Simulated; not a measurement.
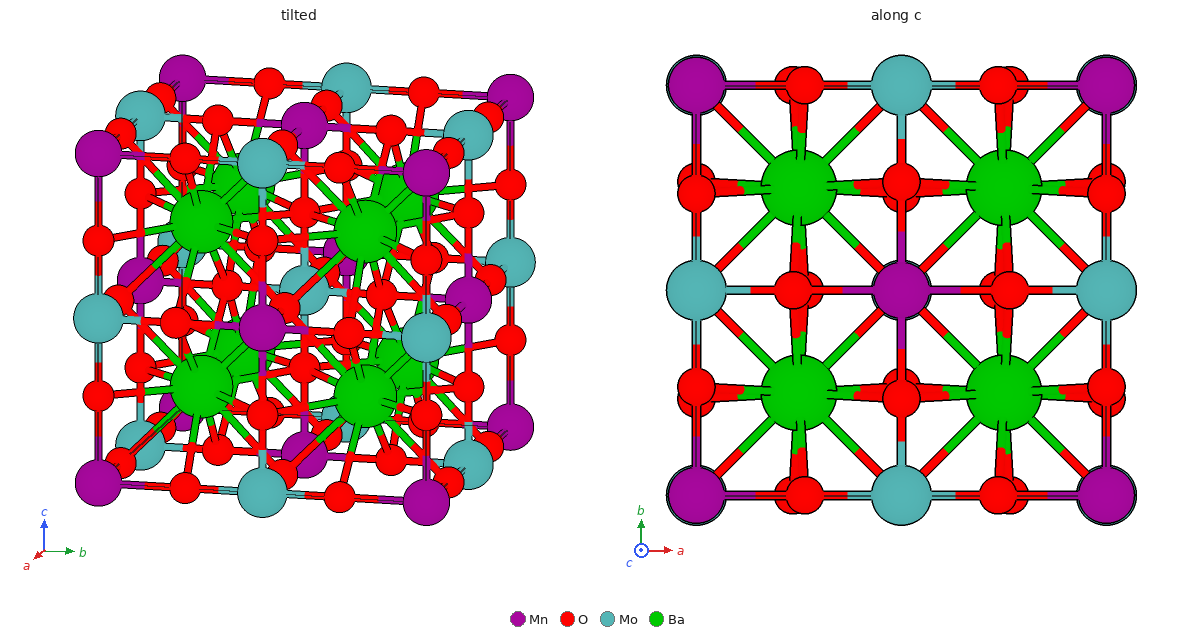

An orthographic ball-and-stick view of the structure, slightly off an axis and along the c axis. The box is the conventional unit cell; atoms on or close to its faces, edges and corners are drawn wherever they repeat. Cell: a = 8.29 Å, b = 8.29 Å, c = 8.29 Å, α = 90.00°, β = 90.00°, γ = 90.00°.

The picture shows a structure as deposited in the Crystallography Open Database, scaled to 104.5 % of the listed volume; the geometry isn't optimised. The program was used for an electronic-structure calculation on it.

### Describe the arrangement of the atoms.

The material is Ba2MnMoO6. It is face-centred cubic, space group Fm-3m (No. 225). The structure is of the kind named double perovskite (elpasolite, K₂NaAlF₆ type). One cell contains 8 Ba, 4 Mn, 4 Mo, 24 O, 40 atoms in all. Mn is coordinated by six O in an octahedral arrangement at about 2.2 Å. O bonds to four Ba, one Mo and one Mn in a distorted octahedral arrangement (about 2.9 Å to Ba, 2.0 Å to Mo, 2.2 Å to Mn). Mo bonds to six O in an octahedral arrangement at about 2.0 Å. Ba is linked to twelve O in a cuboctahedral arrangement at about 2.9 Å. The bonds build a three-dimensional framework.

Results below were computed with an electronic-structure code, DFT, PAW plane waves, PBE+U; the settings were plane-wave cutoff 420 eV, k-points about 0.33 Å⁻¹ apart, Fermi-Dirac smearing of 0.045 eV, U_eff = 5.66 eV on Mn d, U_eff = 1.24 eV on Mo d, collinear spins.

### Which atoms carry magnetic moments in this run, and how do they order?

The state reached is antiferromagnetic. Sizes: Mn 4.3 μB; net moment 0.0 μB in the run's cell of 20 atoms.

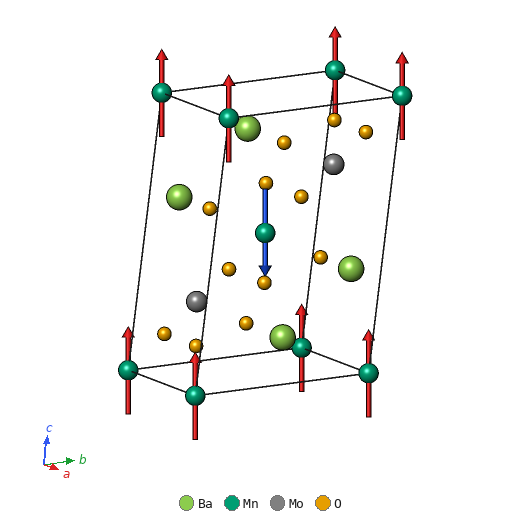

Site moments above 0.25 μB as arrows, small induced ones on non-metal atoms left out (red along the largest or up, blue against, purple across). The run's cell of 20 atoms is drawn in a reduced setting, so axes and origin can differ from the first picture.

### Metal or not?

A semiconductor at this level, with a gap of 1.82 eV on the k-mesh.

### Predict the Bader charges.

Ba +1.57 e; Mn +1.55 e; Mo +2.65 e; O -1.22 e.

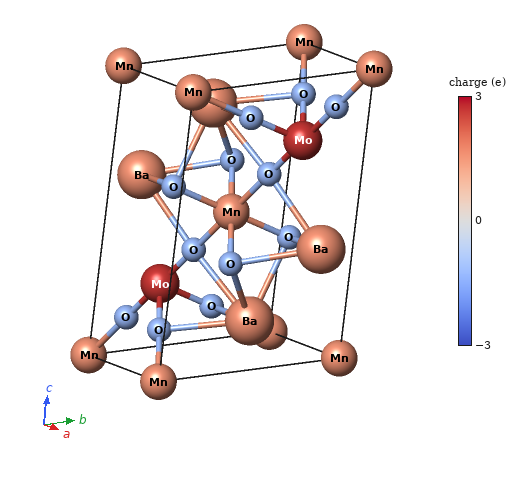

The atoms coloured by those charges. The run's cell of 20 atoms is drawn in a reduced setting, so axes and origin can differ from the first picture.

### Is this an equilibrium geometry for the method given?

No. The largest force is 0.71 eV/Å, on O. The pressure is -0.9 GPa, so the cell would contract.

Time and hardware: the run behind this (20 atoms in its input) took 43 s (wall time) on 4 threads (processor not recorded). The program was a development build.
